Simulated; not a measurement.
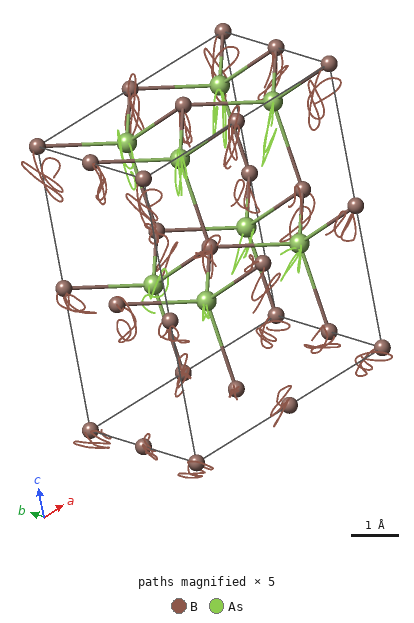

A Born-Oppenheimer molecular dynamics run of a 16-atom cell of BAs (set up in F-43m), 154 fs long. Lines trace each atom's path, in the colour of its element; spheres stand at the starting positions. The excursions are magnified 5 times. Seen slightly off an axis in the reduced simulation cell.

These are results of DFT PBE, scalar-relativistic, plane waves, PAW, not measurements. Settings: plane-wave cutoff 420 eV; k-point mesh 2 × 2 × 2; Fermi-Dirac smearing 0.02 eV; Langevin thermostat and barostat (NPT); set temperature 200 K; time step 1.5 fs; friction 0.005 per fs; target pressure 10 GPa.

Input file:
```yaml
crystal:
  lattice:
    - [4.777, 0.0, 4.777]
    - [4.777, 4.777, 0.0]
    - [0.0, 4.777, 4.777]
  atoms:
    - { symbol: B, position: [0.0, 0.0, 0.0] }
    - { symbol: B, position: [0.0, 0.5, 0.0] }
    - { symbol: B, position: [0.5, 0.0, 0.0] }
    - { symbol: B, position: [0.5, 0.5, 0.0] }
    - { symbol: B, position: [0.0, 0.0, 0.5] }
    - { symbol: B, position: [0.0, 0.5, 0.5] }
    - { symbol: B, position: [0.5, 0.0, 0.5] }
    - { symbol: B, position: [0.5, 0.5, 0.5] }
    - { symbol: As, position: [0.375, 0.375, 0.375] }
    - { symbol: As, position: [0.375, 0.875, 0.375] }
    - { symbol: As, position: [0.875, 0.375, 0.375] }
    - { symbol: As, position: [0.875, 0.875, 0.375] }
    - { symbol: As, position: [0.375, 0.375, 0.875] }
    - { symbol: As, position: [0.375, 0.875, 0.875] }
    - { symbol: As, position: [0.875, 0.375, 0.875] }
    - { symbol: As, position: [0.875, 0.875, 0.875] }
basis:
  ecutwfc: 420
kpoints:
  mp_grid: { grid: [2, 2, 2], shift: [0.5, 0.5, 0.5] }
hamiltonian:
  xc: pbe
scf:
  occupations: { method: fermi_dirac, width: 0.02 }
  lower_state_search: "off"
  convergence: { dr2_threshold: 1.0e-07 }
output:
  forces: true
  stress: true
md:
  timestep: 1.5
  n_steps: 103
  ensemble: npt_langevin
  temperature: 200.0
  initial_velocities: maxwell_boltzmann
  seed: 69379
  friction: 0.005
  pressure: 10.0
```

Launched with:
```bash
dft run input.yaml --threads 4 --pin off --max-ram 5120MiB --backend cpu --events-out ev --progress --plain --runs-dir out
```

> What do the traces tell about the motion?

Root-mean-square distances from the starting positions over the second half, with the common drift of all atoms taken out: B 0.06 Å, As 0.05 Å. The run lasts only 154 fs, too short to tell vibration from diffusion.

Cost: 100 s on 4 threads of Intel(R) Xeon(R) Platinum 8488C (Sapphire Rapids), on a shared host, peak memory 0.78 GiB.
